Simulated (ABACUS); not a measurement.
**Pr: 7 runs along one coordinate**

System: Pr (I4/mmm, 1 atom in the cell).
Method: Kohn-Sham DFT of a periodic cell, PBE, PseudoDojo NC SR 0.4.1 PBE standard, lanthanides 3+ (f in core), spin-polarised (ABACUS 3.10.1).

The 7 runs differ only in the geometry, by an even scaling of the cell at fixed fractional positions. The structure derives from a Materials Project entry.

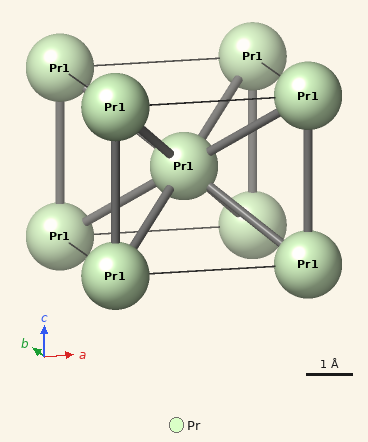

Figure 1. The structure of run 4 (ball-and-stick view of the cell 2 times as large as that of the calculation, set on its symmetry axes, seen slightly off an axis; atoms are numbered from 1 in the order of the input).

## Input of run 4
```
INPUT_PARAMETERS
suffix              Pr
calculation         scf
basis_type          lcao
pseudo_dir          ./
orbital_dir         ./
symmetry            1
dft_functional      pbe
ecutwfc             100
pseudo_rcut         10
nspin               2
nbands              10
ks_solver           genelpa
smearing_method     fd
smearing_sigma      0.00367493
scf_thr             1e-07
scf_nmax            100
mixing_type         broyden
mixing_beta         0.4
cal_force           1
cal_stress          1
out_mul             1
```

## File STRU of run 4
```
ATOMIC_SPECIES
Pr 140.9077 Pr.upf

NUMERICAL_ORBITAL
Pr_confined-atom_8au_3s2p2d1f.orb

LATTICE_CONSTANT
1.8897261246

LATTICE_VECTORS
-2.1944725387 2.1944725387 1.8859478524
2.1944725387 -2.1944725387 1.8859478524
2.1944725387 2.1944725387 -1.8859478524

ATOMIC_POSITIONS
Direct

Pr
0.0
1
0.0000000000 0.0000000000 0.0000000000 1 1 1 mag 0
```

## File KPT of run 4
```
K_POINTS
0
Gamma
9 9 9 0 0 0
```

Command:
```bash
OMP_NUM_THREADS=1 mpirun -np 4 abacus > log
```

Run 6 differs from it as follows:
```diff
--2.1944725387 2.1944725387 1.8859478524
-2.1944725387 -2.1944725387 1.8859478524
-2.1944725387 2.1944725387 -1.8859478524
+-2.2233504890 2.2233504890 1.9107658018
+2.2233504890 -2.2233504890 1.9107658018
+2.2233504890 2.2233504890 -1.9107658018
```

## Results, with one run withheld

| run | volume per atom (Å³) | free energy per atom, from the lowest run given (meV) | pressure (GPa) |
| --- | --- | --- | --- |
| 1 | 34.149 | 11.81 | 2.03 |
| 2 | 34.876 | 4.46 | 1.22 |
| 3 | 35.602 | 0.61 | 0.48 |
| 4 | 36.329 | 0.00 | −0.20 |
| 5 | 37.055 | 2.37 | −0.83 |
| 6 | 37.782 | ? | ? |
| 7 | 38.508 | 15.15 | −1.95 |

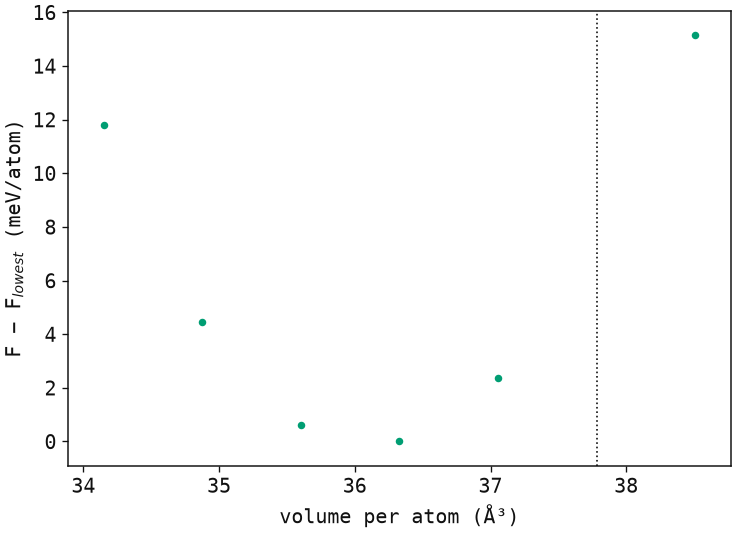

Figure 2. Free energy per atom of the runs given; the dotted line marks run 6.

Fit the runs given and predict run 6.

A cubic polynomial in V^(−2/3) (the Birch–Murnaghan form), fitted to the 6 runs given, misses them by under 0.01 meV per atom. With x = V^(−2/3) − 0.09165 Å⁻², it reads F = −0.12772 + 227.04 x + 1.0113e+06 x² − 5.5325e+06 x³ (meV per atom). At run 6 it gives 7.49 meV per atom, and the run itself gives 7.49. The slope of the fit gives a pressure −dF/dV of −1.42 GPa there, and the run prints −1.42 GPa. The fit has its minimum at 36.108 Å³ per atom, where V d²F/dV² gives 33.5 GPa. Cell shape and fractional positions are held, so this is the stiffness under even scaling; the relaxed bulk modulus wasn't computed.

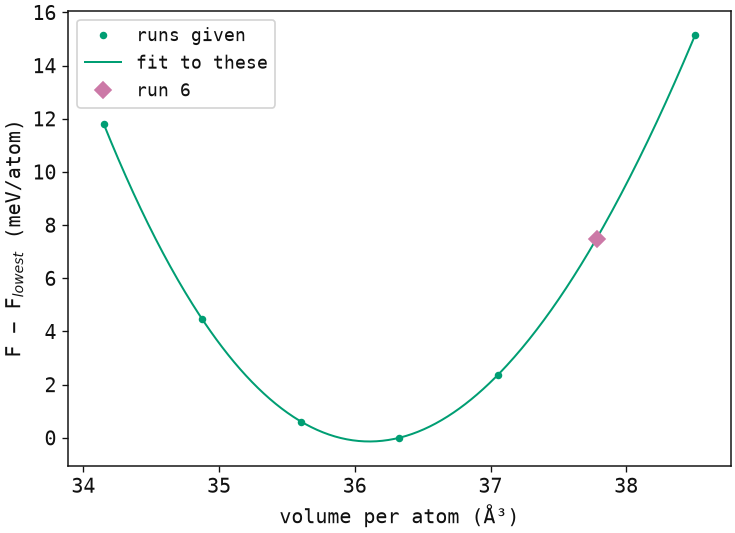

Figure 3. The fit and the withheld run.

## Some lines of the output (run 6)
```
[...]
 E_Fermi        0.7466852946         10.1591746195
 E_Fermi        0.7466791438         10.1590909334
 E_Fermi        0.7466817860         10.1591268828
 E_Fermi        0.7466837123         10.1591530911
 E_Fermi        0.7466819540         10.1591291682
 E_Fermi        0.7466817183         10.1591259617
 E_Fermi        0.7466813657         10.1591211636
 E_Fermi        0.7466812960         10.1591202152
 E_KS(sigma->0) -73.6820065588       -1002.4951292726
 E_Fermi        0.7466813061         10.1591203533
 final etot is -1002.5033229 eV
 EFERMI = 10.159120353 eV
 TOTAL-PRESSURE: -14.167111 KBAR
 !FINAL_ETOT_IS -1002.5033229321489898 eV
```

Notes: Points of doubt noted for this run: f electrons in core; home made orbitals.

Wall time of the runs: PBE equation of state (6 runs), 7.8 to 9.8 s each; PBE single point, 9.8 s. They ran on 4 MPI ranks of Intel Xeon Platinum 8581C (Emerald Rapids). This isn't a like-for-like benchmark. The hosts were shared with other jobs, which can slow a run.
